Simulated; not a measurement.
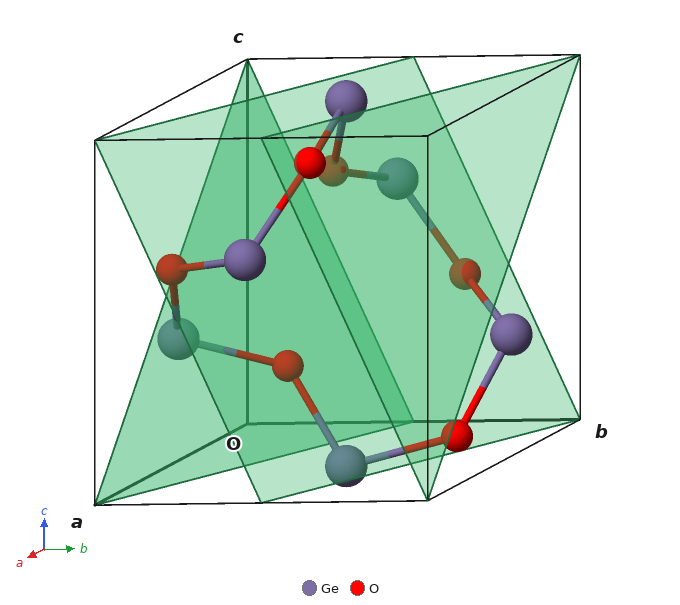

For GeO2, the end point of a relaxation with DFT r2SCAN, scalar-relativistic, plane waves, PAW: every member of one family of equally spaced planes, hx + ky + lz = a whole number, that cuts the unit cell is shaded (one member passes through the origin O, touching the cell only at an edge or corner). Geometry calculated from the standardised cell; symmetry tolerance 0.002 Å.

a = 4.987 Å, b = 4.987 Å, c = 5.678 Å, α = 90.00°, β = 90.00°, γ = 120.00°.

### What are the Miller indices?

(1 2 1), in four indices (1 2 −3 1); the opposite sign names the same planes. The member next to the origin meets the axes a at 1, b at 1/2, c at 1.

### What is the spacing?

d = 1.569 Å.

### Which atoms of the cell lie in these planes (within 0.03 Å)?

No atom.

Timing: the r2SCAN cell relaxation behind this (9 atoms in its input) took 61 s of wall time on 2 threads of Arm Neoverse V2, with a peak memory of 0.68 GiB. The host was shared with other jobs. The program was a development build.
